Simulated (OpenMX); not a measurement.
**Energy of HfO2 along an even scaling of the cell**

System: HfO2 (Fm-3m, 3 atoms in the cell).
Method: Kohn-Sham DFT of a periodic cell, PBE, OpenMX 2013 PBE set, no spin polarisation (OpenMX 3.8.5).

The 7 runs differ only in the geometry, by an even scaling of the cell at fixed fractional positions. The structure derives from an entry of the Crystallography Open Database.

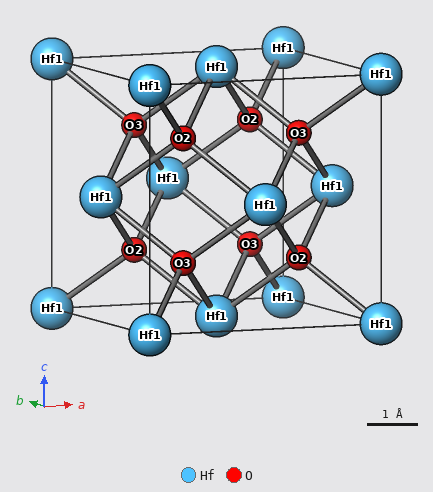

Figure 1. The structure of run 4 (ball-and-stick view of the cell 4 times as large as that of the calculation, set on its symmetry axes, seen slightly off an axis; atoms are numbered from 1 in the order of the input). An atom can appear more than once, as a periodic image.

**Input of run 4**
```
System.CurrrentDirectory             ./
System.Name                          HfO2
DATA.PATH                            ./DFT_DATA13
level.of.stdout                      1
level.of.fileout                     0
Species.Number                       2
<Definition.of.Atomic.Species
  Hf  Hf7.0-s3p2d2f1         Hf_PBE13
  O   O6.0-s2p2d1            O_PBE13
Definition.of.Atomic.Species>

Atoms.Number                         3
Atoms.SpeciesAndCoordinates.Unit     FRAC
<Atoms.SpeciesAndCoordinates
    1  Hf    0.0000000000    0.0000000000    0.0000000000   6.000  6.000
    2  O     0.7500000000    0.7500000000    0.7500000000   3.000  3.000
    3  O     0.2500000000    0.2500000000    0.2500000000   3.000  3.000
Atoms.SpeciesAndCoordinates>

Atoms.UnitVectors.Unit               Ang
<Atoms.UnitVectors
     0.0000000000    2.5575000000    2.5575000000
     2.5575000000    0.0000000000    2.5575000000
     2.5575000000    2.5575000000    0.0000000000
Atoms.UnitVectors>

scf.XcType                           GGA-PBE
scf.SpinPolarization                 off
scf.ElectronicTemperature            580.226
scf.energycutoff                     400.0
scf.maxIter                          100
scf.EigenvalueSolver                 band
scf.Kgrid                            9 9 9
scf.Mixing.Type                      rmm-diisk
scf.Init.Mixing.Weight               0.05
scf.Min.Mixing.Weight                0.001
scf.Max.Mixing.Weight                0.3
scf.Mixing.History                   25
scf.Mixing.StartPulay                8
scf.criterion                        1.0e-8
scf.stress.tensor                    on
MD.Type                              nomd
```

Command:
```bash
openmx HfO2.dat -nt 1 > HfO2.std
```

Lattice vectors (Å) and fractional positions of run 4:
```
   0.000000    2.557500    2.557500
   2.557500    0.000000    2.557500
   2.557500    2.557500    0.000000
Hf  0.000000  0.000000  0.000000
O   0.750000  0.750000  0.750000
O   0.250000  0.250000  0.250000
```

Run 3 has the same physical settings and fractional positions; its lattice vectors (Å) are:
```
   0.000000    2.540335    2.540335
   2.540335    0.000000    2.540335
   2.540335    2.540335    0.000000
```

**Results, with one run withheld**

```csv
run,volume per atom (Å³),"free energy per atom, from the lowest run given (meV)",gap on the mesh (eV)
1,10.483,8.99,4.04
2,10.706,0.00,3.98
3,10.929,?,?
4,11.152,4.61,3.87
5,11.375,16.72,3.81
6,11.598,34.54,3.76
7,11.821,57.40,3.70
```

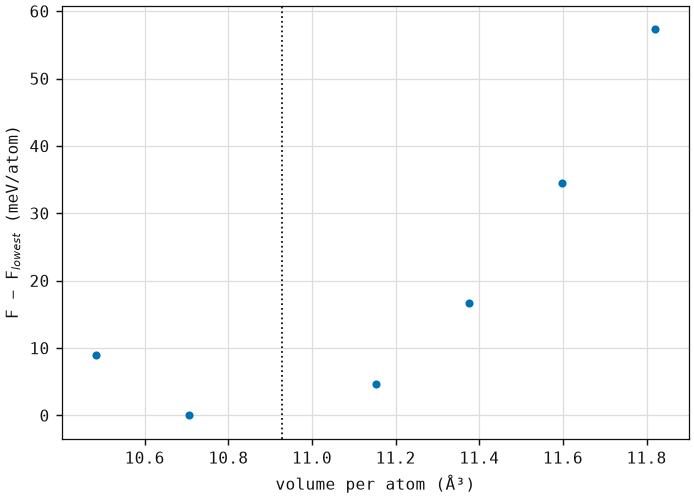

Figure 2. Free energy per atom of the runs given; the dotted line marks run 3.

What should run 3 give?

A cubic polynomial in V^(−2/3) (the Birch–Murnaghan form), fitted to the 6 runs given, misses them by at most 0.02 meV per atom. With x = V^(−2/3) − 0.20009 Å⁻², it reads F = 5.487 − 3629.8 x + 4.6251e+05 x² + 2.2662e+05 x³ (meV per atom). At run 3 it gives −1.20 meV per atom, and the run itself gives −1.17. The fit has its minimum at 10.853 Å³ per atom, where V d²F/dV² gives 254 GPa: the bulk modulus at this level, since symmetry fixes the shape and the positions. The gap on the mesh goes, without turning, from 4.04 eV in run 1 to 3.70 eV in run 7; run 3 has 3.92 eV. These are gaps of this functional on this mesh, which can miss the band edges; they aren't the measured gap.

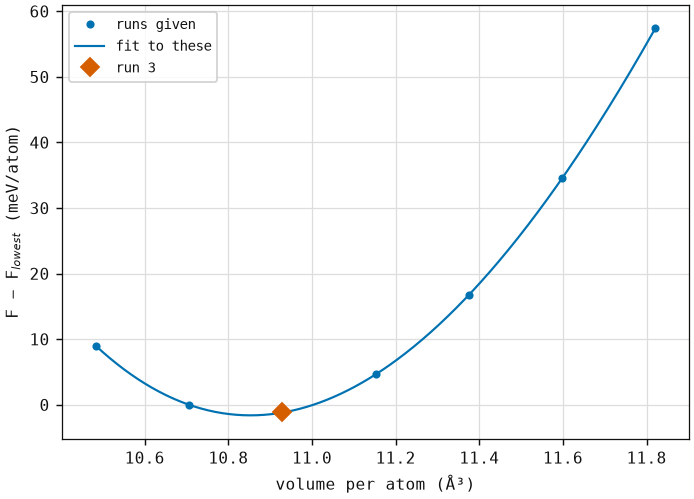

Figure 3. The fit and the withheld run.

**Some lines of the output (run 3)**
```
[...]
  Cell_Volume =    221.258266680201 (Bohr^3)
        Total energy (Hartree) at MD = 1
   kloop=0
   kloop=1
   kloop=364
```

Notes: Spin–orbit coupling is left out, which matters for Hf. With a small basis of atomic orbitals these values can differ much from converged plane-wave results.

Run times: 7 timed runs behind this (PBE single point; inputs of 3 atoms) took 2.5 to 4.8 min of wall time each (median 2.7 min), on one thread of Arm Neoverse N1 or Arm Neoverse V1. The hosts were shared, so the times are rough.
